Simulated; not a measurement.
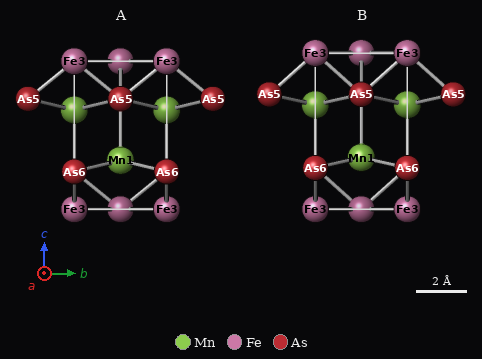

Two geometries of solid MnFeAs (set up in P4/nmm) (coarse preliminary run), drawn at one scale. One is the start of a relaxation, the other its converged end. A ball-and-stick model of the cell of the calculation, seen along the a axis.

These are results of DFT r2SCAN, scalar-relativistic, plane waves, PAW, not measurements. (plane-wave cutoff 500 eV; k-point mesh 6 × 6 × 4; occupations gaussian; smearing width 0.1 eV; collinear spin; cell and atoms relaxed; force threshold 0.05 eV/Å; at most 80 steps)

Which one is relaxed?

Answer. Structure B is the relaxed one. After 3 accepted moves (4 points after the start) the energy has fallen by 0.222 eV per cell of the calculation. Largest force component: 0.98 eV/Å at the start, 0.017 eV/Å at the end. Pressure: 6.36 GPa at the start and 0.07 GPa at the end. At 1 point the geometry stayed and the basis and grid were re-selected for the new cell (energy shift of 3.4 meV per cell of the calculation at most each time). The largest moves relative to the cell, 0.066 Å, are those of As atoms. By element the largest moves are As 0.066 Å, Mn 0.009 Å. Fe stays in place. The volume changes by +4.6 %, with a = b 3.743 → 3.726 Å (−0.4 %), c 5.995 → 6.326 Å (+5.5 %). Some distances before and after: As–Fe 2.413 → 2.504 Å, As–Mn 2.498 → 2.561 Å, As–Mn 2.685 → 2.668 Å, Fe–Fe 2.647 → 2.635 Å. The space group stays P4/nmm (No. 129). The program noted that the starting moments weren't kept.

Run time: the r2SCAN cell relaxation behind this (6 atoms in its input) took 8.4 min (wall time) on one thread of Arm Neoverse V1. The command was `dft run input.yaml --threads 1 --pin off --max-ram 2560MiB --backend cpu --events-out ev --progress --plain --runs-dir out`. The host was shared with other jobs. The program was a development build.
